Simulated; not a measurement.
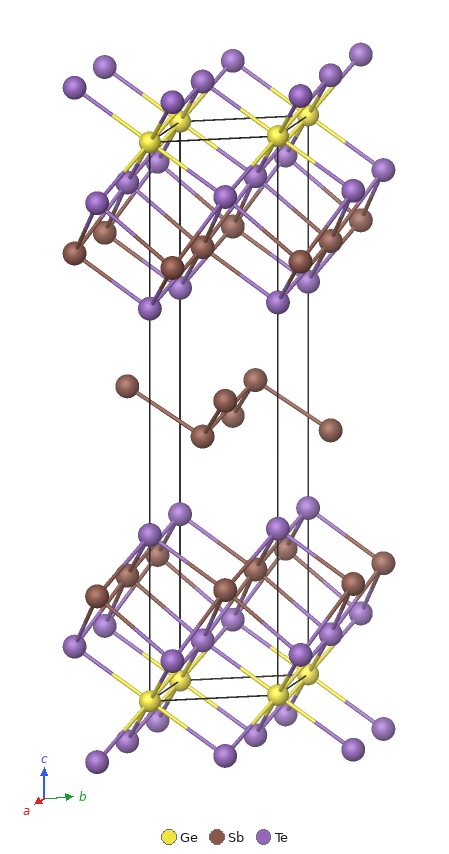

The crystal in a ball-and-stick representation, seen slightly off an axis. The parallelepiped is the conventional unit cell. Atoms of adjacent cells appear where they bond to atoms in the box.

Write a short crystallographic description.

The material is GeSb$_{4}$Te$_{4}$. It belongs to space group P-3m1 (No. 164) and has a primitive hexagonal lattice. The cell has 9 atoms, namely 1 Ge, 4 Sb, 4 Te. Coordination numbers from the bonds drawn: Ge 6, Sb 3 to 6 (mean 4.5) and Te 3 to 6 (mean 4.5).

The initial geometry was a structure listed in the Materials Project. Earlier steps of the study may have refined or changed the cell and positions. The program was used for an electronic-structure calculation on it.

The r2SCAN single point behind this (9 atoms in its input) took 87 s (wall time) on 2 threads of Intel Xeon Platinum 8259CL (Skylake/Cascade Lake), with a peak memory of 1.7 GiB. The host was shared, and the program was a development build.
